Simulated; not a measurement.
Scan of the k-point mesh.
ZrS (Fm-3m, 2 atoms in the cell); DFT, PBE, PAW with the program's default frozen-core files, scalar-relativistic; cutoff 420 eV, Fermi–Dirac smearing of 0.03 eV.
ΔE is the free energy less its value at the densest setting, 13×13×13.
Dashed lines or grey bands mark the tolerance: 1 meV/atom.
On logarithmic panels, open markers lie below the reference value and filled ones above.
Values: 3×3×3, 4×4×4, 7×7×7 and 13×13×13.

### How do the results converge (to 1 meV/atom)?

The free energy at the last setting but one, 7×7×7, is still more than 1 meV/atom from the densest setting's value, so the scan doesn't show it converged. It is off by 100 meV/atom at 3×3×3, 6.9 meV/atom at 4×4×4 and 1.4 meV/atom at 7×7×7.

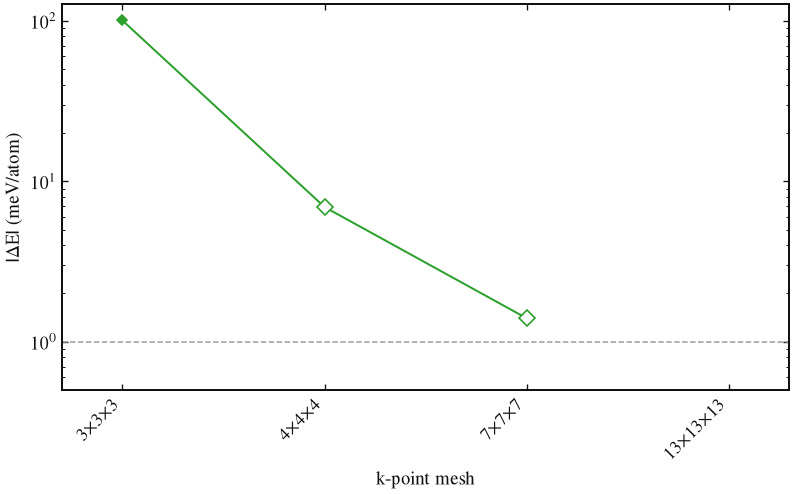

Run times: 4 timed runs behind this (inputs of 2 atoms) needed 1 to 1.9 s of wall time each, on one thread of AMD EPYC 9R45 (Zen 5). The hosts were shared, and the program was a development build.
